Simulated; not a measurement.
**ZnSe: geometry relaxation (part 2 of 2)**

ZnSe (2 atoms in the cell); DFT PBE, scalar-relativistic, plane waves, PAW, no spin polarisation; cutoff 420 eV, 8×8×8 k-mesh, Gaussian smearing of 0.05 eV. The structure derives from an entry of the Crystallography Open Database. It belongs to a series of runs on one base structure; here: all atoms moved at random, sigma 0.1 A a component, cell strained at random, sigma 0.06; relaxed back.

Geometry of the input (Å; fractional positions):
```
-0.0608  2.9758  3.5326
2.4679  0.4057  3.0661
2.7966  2.8379  0.0771
Zn -0.0247  0.0218  0.0039
Se 0.7747  0.7282  0.7461
```

## What the program printed, continued
```
relax step   7: F+E_penalty+E_count = -8789.53548651 eV  Δ(F+E_penalty+E_count) = -6.968e-3 eV  max|allowed force component| = 8.979e-4 eV/Å  Δτ_max = 0.0000 Å  P = +0.262 GPa  Ω = 46.887 Å³  stress off target by 7.15e-1 GPa  SCF on the basis re-selected at this cell (its energy is not comparable with the rows above)  (8 SCF iters)
basis re-selected at this cell: Δ(F+E_penalty+E_count) = -6.968e-3 eV, ΔP = +0.232 GPa vs the last step (what re-selecting the basis moved, of the pressure what is left beyond the Pulay correction that the steps carried, after the strain that the cell walked since its last selection, with what the two solves' SCF thresholds leave and, on support functions, any second-order correction that the steps lacked; it is no measure of the basis error at this ecutwfc). The dense FFT grid was sized anew with the basis: this SCF ran on 30×30×30 points, the steps before it on 32×27×27, so part of this shift can come from that change (see relax.cell in the input reference). This SCF's stress stands 7.15e-1 GPa from its target on what of the cell is left free (relax.cell.stress_tol is 1.00e-1 GPa) and its largest allowed force component is 8.98e-4 eV/Å (relax.f_tol is 1.00e-2 eV/Å): not within both, so this SCF does not close the relaxation
Crystal: 2 atoms, lattice volume = 47.071 Å³
Basis set: ecut = 420 eV, 941 PW (Γ), exchange–correlation on 60×60×60 points (8 copies of the dense FFT grid, shifted against one another)
iter 1 solved again at ethr=2.63e-7 eV; its pass at ethr=3.10e-3 eV (dr2=7.37e-5 eV) is discarded
SCF iter   1: F=—  HF=-8789.536309 eV  |F-HF|=—  |Δ(HF+E_count)|=         —  Δρ=5.57e-4  dr2=8.90e-5  ethr=2.63e-7  ⟨swp⟩=3.1  Hψ=29312  notcnv=0
preconditioner: auto → none  [insulator: Δε(μ)=1.147 eV  Ē_g=11.749 eV  σ=0.050 eV  W_gap=1.00  n_scr=14 (ndim 8)  ℏωp=23.0 eV  f_vac=0.130  D(μ)=0.00/eV (n_scr^D=0)  ε∞_Penn≈4.8]
SCF iter   2: F=—  HF=-8789.536282 eV  |F-HF|=—  |Δ(HF+E_count)|=   2.64e-5  Δρ=2.49e-4  dr2=1.33e-5  ethr=2.63e-7  ⟨swp⟩=2.1  Hψ=6198  notcnv=0
SCF iter   3: F=—  HF=-8789.536282 eV  |F-HF|=—  |Δ(HF+E_count)|=   2.39e-7  Δρ=8.16e-5  dr2=2.15e-6  ethr=4.75e-8  ⟨swp⟩=2.0  Hψ=6892  notcnv=0
SCF iter   4: F=—  HF=-8789.536281 eV  |F-HF|=—  |Δ(HF+E_count)|=   6.91e-7  Δρ=3.88e-5  dr2=3.97e-7  ethr=7.69e-9  ⟨swp⟩=2.0  Hψ=6760  notcnv=0
SCF iter   5: F=-8789.536281 eV  HF=-8789.536281 eV  |F-HF|=4.26e-10  |Δ(HF+E_count)|=   6.91e-8  Δρ=9.56e-6  dr2=2.43e-8  ethr=7.14e-10  ⟨swp⟩=5.0  Hψ=20248  notcnv=0
SCF 8 converged in 5 iterations: F = -8789.536281 eV  dr2 = 2.43e-8
relax step   8: F+E_penalty+E_count = -8789.53628128 eV  Δ(F+E_penalty+E_count) = -7.948e-4 eV  max|allowed force component| = 5.596e-4 eV/Å  Δτ_max = 0.0036 Å  P = +0.040 GPa  Ω = 47.071 Å³  energy of the carried Pulay correction = -5.869e-5 eV  (5 SCF iters, dr2 threshold 2.00e-7 eV, accepted)
Crystal: 2 atoms, lattice volume = 47.101 Å³
iter 1 solved again at ethr=7.91e-9 eV; its pass at ethr=3.10e-3 eV (dr2=2.22e-6 eV) is discarded
SCF iter   1: F=—  HF=-8789.536297 eV  |F-HF|=—  |Δ(HF+E_count)|=         —  Δρ=9.49e-5  dr2=2.46e-6  ethr=7.91e-9  ⟨swp⟩=3.0  Hψ=28702  notcnv=0
preconditioner: auto → none  [insulator: Δε(μ)=1.151 eV  Ē_g=11.747 eV  σ=0.050 eV  W_gap=1.00  n_scr=14 (ndim 8)  ℏωp=23.0 eV  f_vac=0.130  D(μ)=0.00/eV (n_scr^D=0)  ε∞_Penn≈4.8]
SCF iter   2: F=—  HF=-8789.536294 eV  |F-HF|=—  |Δ(HF+E_count)|=   3.07e-6  Δρ=4.34e-5  dr2=4.15e-7  ethr=7.91e-9  ⟨swp⟩=2.0  Hψ=5458  notcnv=0
SCF iter   3: F=-8789.536294 eV  HF=-8789.536294 eV  |F-HF|=2.70e-8  |Δ(HF+E_count)|=   5.61e-8  Δρ=9.14e-6  dr2=2.78e-8  ethr=1.05e-10  ⟨swp⟩=3.1  Hψ=20039  notcnv=0
SCF 9 converged in 3 iterations: F = -8789.536294 eV  dr2 = 2.78e-8
relax step   9: F+E_penalty+E_count = -8789.53629421 eV  Δ(F+E_penalty+E_count) = -1.292e-5 eV  max|allowed force component| = 7.787e-5 eV/Å  Δτ_max = 0.0006 Å  P = +0.003 GPa  Ω = 47.101 Å³  energy of the carried Pulay correction = -6.834e-5 eV  (3 SCF iters, dr2 threshold 2.93e-8 eV, accepted)
iter 1 solved again at ethr=4.53e-8 eV; its pass at ethr=3.10e-3 eV (dr2=1.27e-5 eV) is discarded
SCF iter   1: F=—  HF=-8789.536030 eV  |F-HF|=—  |Δ(HF+E_count)|=         —  Δρ=1.46e-4  dr2=2.39e-7  ethr=4.53e-8  ⟨swp⟩=2.9  Hψ=34735  notcnv=0
preconditioner: auto → none  [insulator: Δε(μ)=1.152 eV  Ē_g=11.748 eV  σ=0.050 eV  W_gap=1.00  n_scr=14 (ndim 8)  ℏωp=23.0 eV  f_vac=0.130  D(μ)=0.00/eV (n_scr^D=0)  ε∞_Penn≈4.8]
SCF iter   2: F=—  HF=-8789.536274 eV  |F-HF|=—  |Δ(HF+E_count)|=   2.43e-4  Δρ=7.37e-5  dr2=9.59e-8  ethr=8.55e-10  ⟨swp⟩=2.0  Hψ=6923  notcnv=0
SCF iter   3: F=—  HF=-8789.536341 eV  |F-HF|=—  |Δ(HF+E_count)|=   6.68e-5  Δρ=3.15e-5  dr2=2.07e-8  ethr=3.42e-10  ⟨swp⟩=2.0  Hψ=6815  notcnv=0
SCF iter   4: F=—  HF=-8789.536355 eV  |F-HF|=—  |Δ(HF+E_count)|=   1.48e-5  Δρ=2.45e-6  dr2=4.65e-10  ethr=7.38e-11  ⟨swp⟩=2.0  Hψ=6803  notcnv=0
SCF iter   5: F=-8789.536355 eV  HF=-8789.536355 eV  |F-HF|=2.11e-9  |Δ(HF+E_count)|=   6.62e-8  Δρ=4.25e-7  dr2=2.75e-11  ethr=1.00e-12  ⟨swp⟩=4.7  Hψ=17588  notcnv=0
SCF 10 converged in 5 iterations: F = -8789.536355 eV  dr2 = 2.75e-11
relax step  10: F+E_penalty+E_count = -8789.53635547 eV  Δ(F+E_penalty+E_count) = -6.126e-5 eV  max|allowed force component| = 9.794e-5 eV/Å  Δτ_max = 0.0000 Å  P = +0.003 GPa  Ω = 47.101 Å³  stress off target by 1.20e-2 GPa  SCF on the basis re-selected at this cell (its energy is not comparable with the rows above)  (5 SCF iters)
```

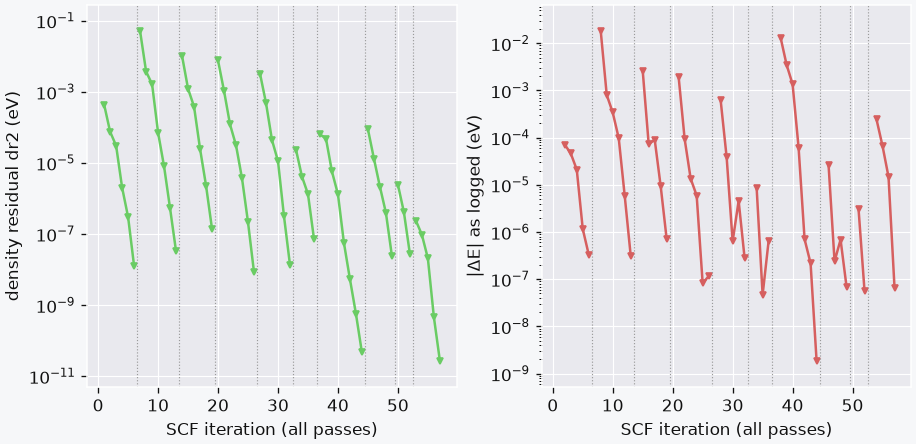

Convergence of the self-consistent field: density residual dr2 and size of the energy change against the SCF iteration. The dotted lines part the SCF passes of the relaxation: geometry steps, rejected trials and re-solves on a re-selected basis. The 10 passes take 3 to 8 iterations each, 57 in all.

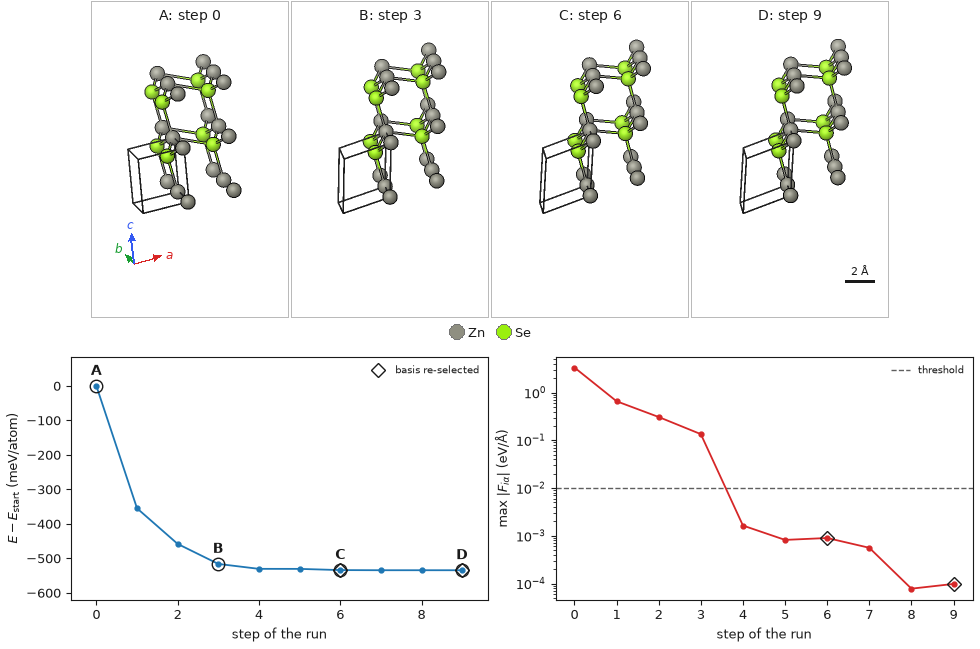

Frames of the relaxation (ball-and-stick view of the reduced cell, repeated 2 × 2 × 2, seen slightly off an axis) above the curves, on which the letters mark them (the first geometry is step 0 here and step 1 in the log).

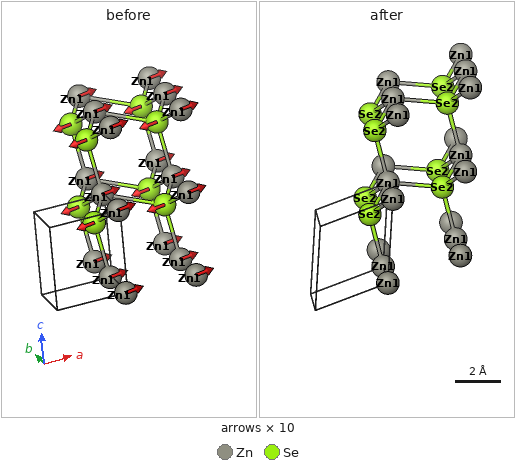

Before (left) and after (right) the relaxation, at one scale (ball-and-stick view of the reduced cell, repeated 2 × 2 × 2, seen slightly off an axis). The red arrows give the displacements (without the part carried along by the change of the cell), magnified 10 times. The largest moves relative to the cell, 0.095 Å, are those of Zn1 and Se2. By element the largest moves are Zn 0.095 Å, Se 0.095 Å. The drawn cell changes as follows: a 3.636 → 4.053 Å (+11.5 %), b 3.868 → 4.054 Å (+4.8 %), c 3.957 → 4.054 Å (+2.4 %), α 61.2° → 60.0°, β 74.8° → 60.0°, γ 73.4° → 60.0°; the volume changes by +1.9 %. Distances before and after: Zn1–Se2 2.055 → 2.482 Å. Among the angles that change: Se2–Zn1–Se2 93.9° → 109.4°, Zn1–Se2–Zn1 93.9° → 109.4°, Zn1–Se2–Zn1 116.3° → 109.5°. The space group (tolerance 0.01 Å) goes from P1 (No. 1) to F-43m (No. 216). Over 7 geometry steps the energy falls by 534 meV per atom. Largest force component: 3.3 eV/Å at the start, under 0.0001 eV/Å at the end. The pressure goes from 10.89 to 0.00 GPa. 1 further SCF at an unchanged geometry re-selected the plane-wave basis for the new cell. The energy change given includes the shifts at the re-selections in mid-walk, which come without any move. A last SCF at the same geometry on a re-selected plane-wave basis shifts the energy by next to nothing (0.0 meV per atom). (Atoms are counted from 1 in the order of the input.)

```
basis re-selected at this cell: Δ(F+E_penalty+E_count) = -6.126e-5 eV, ΔP = -0.001 GPa vs the last step (what re-selecting the basis moved, of the pressure what is left beyond the Pulay correction that the steps carried, after the strain that the cell walked since its last selection, with what the two solves' SCF thresholds leave and, on support functions, any second-order correction that the steps lacked; it is no measure of the basis error at this ecutwfc). This SCF's stress stands 1.20e-2 GPa from its target on what of the cell is left free (relax.cell.stress_tol is 1.00e-1 GPa) and its largest allowed force component is 9.79e-5 eV/Å (relax.f_tol is 1.00e-2 eV/Å): within both
SCF converged after 5 iterations
Free energy (F): -8789.536355 eV
Harris-Foulkes:  -8789.536355 eV  (|F-HF|=2.11e-9)
Internal energy: -8789.536355 eV  (E = F + TS)
E sigma→0 (E₀):  -8789.536355 eV
Fermi energy:    6.894527 eV
--- Per-component energies (eV) ---
  E_band       = -391.745895
  E_kinetic    = 249.336094
  E_local      = -4442.271148  (includes V_loc(G=0)·N_el)
  E_nonlocal   = 18.692454
  E_hartree    = 2055.523165
  E_xc         = -241.028187
  E_vxc        = -149.653753  (∫ρ·V_xc dr)
  E_paw        = -3739.771306  (= ΣΔE_a)
  E_vpaw       = -178.895185  (= ΣTr[D̂ρ^β])
  E_aug_tail   = -0.000934  (compensation charges beyond the density's cutoff)
  E_ewald      = -2690.016494
  E_smearing   = -0.000000  (= −TS)
  E_closure    = -0.000000  (closes the sum)
  Σ components = -8789.536355   (vs F -8789.536355, Δ=0.00e0)
--- Forces (eV/Å), atoms counted from 1 ---
  atom   1  Zn     0.00005848    -0.00003114     0.00009805
  atom   2  Se    -0.00005845     0.00003111    -0.00009783
  max |Σ_I F_I| component: 2.21e-7 eV/Å
--- Stress (GPa, compression-positive) ---
        0.005374      -0.005049       0.002597
       -0.005049       0.006710      -0.002704
        0.002597      -0.002704      -0.003579
  P = ⅓ Tr σ = 0.0028 GPa (0.028 kbar)
--- Band table (eV; the first three rows and the last of 260) ---
  k-point 0: bands = ["-40.4648", "-40.4647", "-40.4647", "-40.4609", "-40.4609", "-6.7308", "-0.1048", "-0.1047", "-0.1046", "0.2358", "0.2358", "6.3163", "6.3169", "6.3178", "7.4696", "12.1354", "12.1360", "12.1374"]
  k-point 1: bands = ["-40.4648", "-40.4647", "-40.4647", "-40.4609", "-40.4609", "-6.6367", "-0.0958", "-0.0901", "-0.0900", "0.2346", "0.2347", "5.0215", "6.1741", "6.1755", "8.4646", "12.0518", "12.3780", "12.3794"]
  k-point 2: bands = ["-40.4647", "-40.4647", "-40.4646", "-40.4609", "-40.4608", "-6.3934", "-0.0579", "-0.0577", "-0.0376", "0.2361", "0.2361", "3.3588", "5.8680", "5.8697", "8.9750", "12.7454", "12.7470", "12.7856"]
  k-point 259: bands = ["-40.4647", "-40.4646", "-40.4646", "-40.4609", "-40.4608", "-5.9993", "-0.0235", "-0.0233", "0.2525", "0.2526", "0.3821", "1.3074", "5.4975", "5.4996", "8.8026", "12.7107", "12.7132", "14.7861"]
--- Relaxed structure (8 steps of the walk, 8 accepted, 2 SCFs on fresh bases) ---
  F+E_penalty+E_count = -8789.53635547 eV   max|allowed force component| = 9.794e-5 eV/Å   (the final SCF, on the basis selected at the relaxed cell)
  cell:  # Å, volume = 47.1011 Å³
    - [0.00012818332687003497, 2.8661353901878655, 2.867057744125212]
    - [2.866086046434073, 0.0002827582267469486, 2.8667864483258905]
    - [2.8663799888539945, 2.866261602182416, 1.94939726597676e-5]
  atoms:
    - { symbol: Zn, position: [3.288929590552036e-7, -2.6898364399826214e-5, 1.2391683767966835e-5] }
    - { symbol: Se, position: [0.7499996711070407, 0.7500268983644001, 0.7499876083162322] }
```

## Trajectory as extended XYZ (Å, eV, eV/Å), 10 frames, from step=1 to step=10
```
2
Lattice="-0.0608 2.9758 3.5326 2.4679 0.4057 3.0661 2.7966 2.8379 0.0771" Properties=species:S:1:pos:R:3:forces:R:3 step=1 energy=-8788.46796 pressure_GPa=10.89
Zn    0.0662   -0.0535   -0.0199   -2.4911   2.3461  -3.3372
Se    3.8366    4.7181    5.0268    2.4911  -2.3461   3.3372
2
Lattice="-0.0676 2.9713 3.4509 2.5469 0.3094 3.0724 2.8011 2.8519 0.0546" Properties=species:S:1:pos:R:3:forces:R:3 step=2 energy=-8789.17727 pressure_GPa=1.63
Zn    0.0174   -0.0135   -0.0597   -0.6566   0.4851  -0.5341
Se    3.9429    4.6129    4.9931    0.6565  -0.4850   0.5340
2
Lattice="-0.0572 2.9241 3.2456 2.6330 0.1914 2.9969 2.7923 2.8394 0.0308" Properties=species:S:1:pos:R:3:forces:R:3 step=3 energy=-8789.38377 pressure_GPa=0.53
Zn   -0.0039    0.0014   -0.0427   -0.3073   0.2364  -0.0009
Se    4.0300    4.4648    4.7477    0.3071  -0.2363   0.0009
2
Lattice="-0.0181 2.8785 3.0410 2.7474 0.0921 2.9270 2.8247 2.8477 0.0143" Properties=species:S:1:pos:R:3:forces:R:3 step=4 energy=-8789.49980 pressure_GPa=0.32
Zn   -0.0066    0.0060   -0.0142   -0.1346   0.0981   0.0072
Se    4.1721    4.3577    4.5009    0.1345  -0.0981  -0.0072
2
Lattice="0.0024 2.8637 2.8822 2.8529 0.0091 2.8737 2.8610 2.8656 0.0007" Properties=species:S:1:pos:R:3:forces:R:3 step=5 energy=-8789.52830 pressure_GPa=-0.14
Zn   -0.0012    0.0011   -0.0019   -0.0011  -0.0001   0.0017
Se    4.2884    4.3027    4.3194    0.0011   0.0001  -0.0016
2
Lattice="0.0043 2.8618 2.8831 2.8491 0.0168 2.8689 2.8656 2.8657 0.0006" Properties=species:S:1:pos:R:3:forces:R:3 step=6 energy=-8789.52852 pressure_GPa=0.03
Zn   -0.0022    0.0020   -0.0035   -0.0008   0.0006   0.0006
Se    4.2914    4.3062    4.3179    0.0008  -0.0006  -0.0007
2
Lattice="0.0043 2.8618 2.8831 2.8491 0.0168 2.8689 2.8656 2.8657 0.0006" Properties=species:S:1:pos:R:3:forces:R:3 step=7 energy=-8789.53549 pressure_GPa=0.26
Zn   -0.0022    0.0020   -0.0035   -0.0009   0.0009   0.0006
Se    4.2914    4.3062    4.3179    0.0009  -0.0009  -0.0006
2
Lattice="0.0008 2.8651 2.8697 2.8636 0.0024 2.8676 2.8660 2.8659 0.0001" Properties=species:S:1:pos:R:3:forces:R:3 step=8 energy=-8789.53628 pressure_GPa=0.04
Zn   -0.0003    0.0003   -0.0006   -0.0002   0.0001   0.0006
Se    4.2981    4.2998    4.3036    0.0002  -0.0002  -0.0005
2
Lattice="0.0001 2.8661 2.8671 2.8661 0.0003 2.8668 2.8664 2.8663 0.0000" Properties=species:S:1:pos:R:3:forces:R:3 step=9 energy=-8789.53629 pressure_GPa=0.00
Zn    0.0000    0.0000   -0.0001    0.0000   0.0000   0.0001
Se    4.2995    4.2995    4.3005   -0.0001   0.0000  -0.0001
2
Lattice="0.0001 2.8661 2.8671 2.8661 0.0003 2.8668 2.8664 2.8663 0.0000" Properties=species:S:1:pos:R:3:forces:R:3 step=10 energy=-8789.53636 pressure_GPa=0.00
Zn    0.0000    0.0000   -0.0001    0.0001   0.0000   0.0001
Se    4.2995    4.2995    4.3005   -0.0001   0.0000  -0.0001
```

The PBE cell relaxation behind this (2 atoms in its input) took 3.9 min of wall time on one thread of Intel Xeon Platinum 8259CL (Skylake/Cascade Lake), with a peak memory of 0.66 GiB. The command was `dft run input.yaml --threads 1 --pin off --max-ram 2560MiB --backend cpu --events-out ev --progress --plain --runs-dir out`. The host was shared, so the time is rough. The program was a development build.
